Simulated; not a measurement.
Consider Cu.

```
Cu
1.0
     2.42057    0.00000    0.00000
     0.00000    7.89938    0.00000
     0.00000    0.00000    2.45888
Cu
4
Direct
  0.00000 0.13387 0.75000
  0.50000 0.63387 0.75000
  0.00000 0.86613 0.25000
  0.50000 0.36613 0.25000
```

Space group Cmcm; a cell that goes back to a database of computed crystals (as listed there, or changed since), not necessarily the ambient phase; computed pressure about 9 GPa in this cell.

These are results of an electronic-structure code, Kohn-Sham DFT of a periodic cell, HSE06, built-in PAW, not measurements.

### What will maps of the valence pseudo-density and electron localisation function show?

Cu–Cu (2.42 Å): ρ is about 0.31 e/Å³ halfway; the ELF is about 0.20 at the midpoint (no shared electron pair shows on this line).

### Does the calculation make it a metal, or give it a gap?

It is gapless in this calculation (a metal or semimetal).

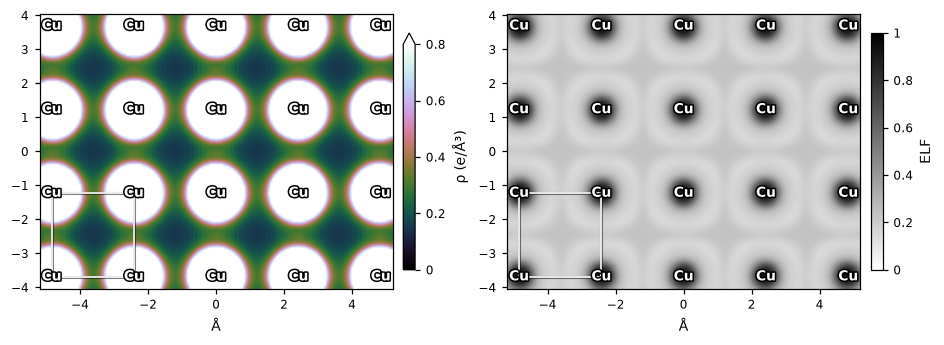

Computed valence pseudo-density and electron localisation function on the (010) plane of the conventional cell, in this order. 

The density is the valence pseudo-density of a PAW calculation; it isn't the true density close to the nuclei.

Run time: a run of the HSE06 single point behind this (2 atoms in its input) took 23 s of wall time on one NVIDIA H100 GPU, with 2 threads of AMD EPYC 7R13 (Zen 3). The host was shared with other jobs. The program was a development build.
